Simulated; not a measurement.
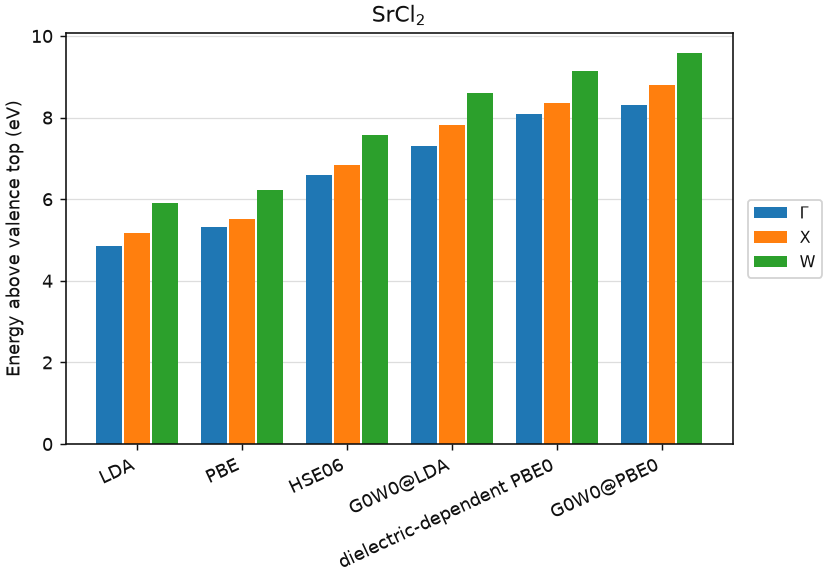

Lowest conduction level at each named k point, counted from the valence-band top at X, by several methods on one cell of fluorite-type SrCl₂, space group Fm-3m (No. 225), 3 atoms in the primitive cell, relaxed with r2SCAN; cubic a = 6.995 Å. All runs are without spin-orbit coupling and carry no moments.

**How do the methods rank at Γ?**

From low to high: LDA 4.85, PBE 5.31, HSE06 6.59, G0W0@LDA 7.31, dielectric-dependent PBE0 8.09, G0W0@PBE0 8.32 eV.

**Do the methods agree on which of these conduction levels is lowest?**

Yes: all put it at Γ.

```csv
method,program,Γ (eV),X (eV),W (eV)
LDA,unnamed code,4.85,5.16,5.91
PBE,unnamed code,5.31,5.51,6.23
HSE06,unnamed code,6.59,6.83,7.58
G0W0@LDA,unnamed code,7.31,7.83,8.61
dielectric-dependent PBE0,unnamed code,8.09,8.37,9.14
G0W0@PBE0,unnamed code,8.32,8.80,9.59
```

Settings. LDA: built-in PAW set, 6×6×6 k mesh, 420 eV cutoff, fixed occupations. PBE: built-in PAW set, 6×6×6 k mesh, 420 eV cutoff, Fermi-Dirac smearing of 0.02 eV. HSE06: built-in PAW set, 4×4×4 k mesh, 420 eV cutoff, fixed occupations. G0W0@LDA: LDA, built-in PAW set, 4×4×4 k mesh, 420 eV cutoff, fixed occupations, G0W0 with empty bands 321, screening cutoff 140 eV and frequency treatment contour deformation. dielectric-dependent PBE0: built-in PAW set, 4×4×4 k mesh, 420 eV cutoff, fixed occupations. G0W0@PBE0: PBE0, built-in PAW set, 4×4×4 k mesh, 420 eV cutoff, fixed occupations, G0W0 with empty bands 469, screening cutoff 180 eV and frequency treatment contour deformation.

These are six of the 12 methods that were run on this cell. LDA, HSE06, G0W0@LDA, dielectric-dependent PBE0 and G0W0@PBE0: the PAW data sets were made with another functional. LDA, GGA and most meta-GGA functionals understate gaps. The GW runs differ in bands or cutoffs. The GW values are at finite bands, cutoffs and mesh, short of the basis limit.

Run times: 6 timed runs behind this (inputs of 3 atoms) needed 1.1 to 73 s of wall time each (median 32 s), on 2 threads of AMD EPYC 7R13 (Zen 3) or Arm Neoverse V2, plus one NVIDIA H100 GPU for one of the runs. For example: LDA single point, 1.1 s on 2 threads; PBE band structure, 1.7 s on 2 threads; HSE06 single point, 27 s on 2 threads. This isn't a like-for-like benchmark. The hosts were shared, so the times are rough. The program was a development build.
